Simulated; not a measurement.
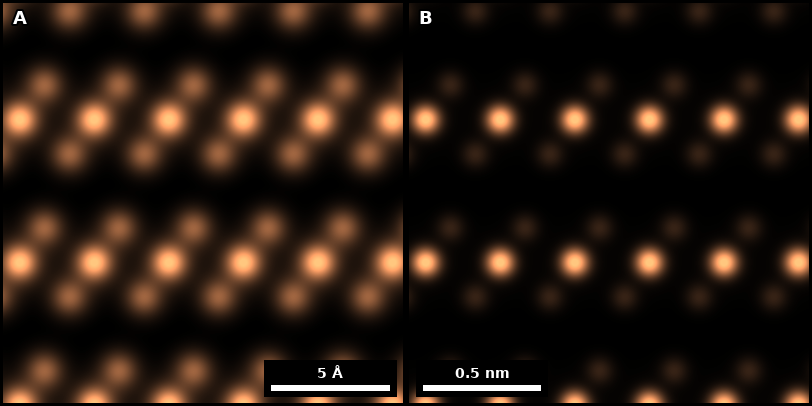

Two simulated images of the same area of SnS₂ (P-3m1, No. 164) along [100], with a probe of 0.93 Å. One is incoherent Z contrast (Z^1.6 per atom), the other the projected potential of neutral atoms blurred by the probe (iDPC-like, thin sample). Brightness is counted from the darkest point of the image. Atomic positions: coordinates from a relaxation with DFT PBEsol, scalar-relativistic, plane waves, PAW.

Q: Which panel is which, and how can one tell?

B is the Z-contrast image and A the potential image. The columns of 1 S per repeat reach about 17 % of the brightest peak (1 Sn) in B but about 49 % in A, mainly since the potential grows much more slowly with atomic number.

A run of the PBEsol cell relaxation behind this (3 atoms in its input) took 20 s (wall time) on 4 threads of AMD EPYC 7R13 (Zen 3), with a peak memory of 0.51 GiB. The host was shared, so the time is rough. The program was a development build.
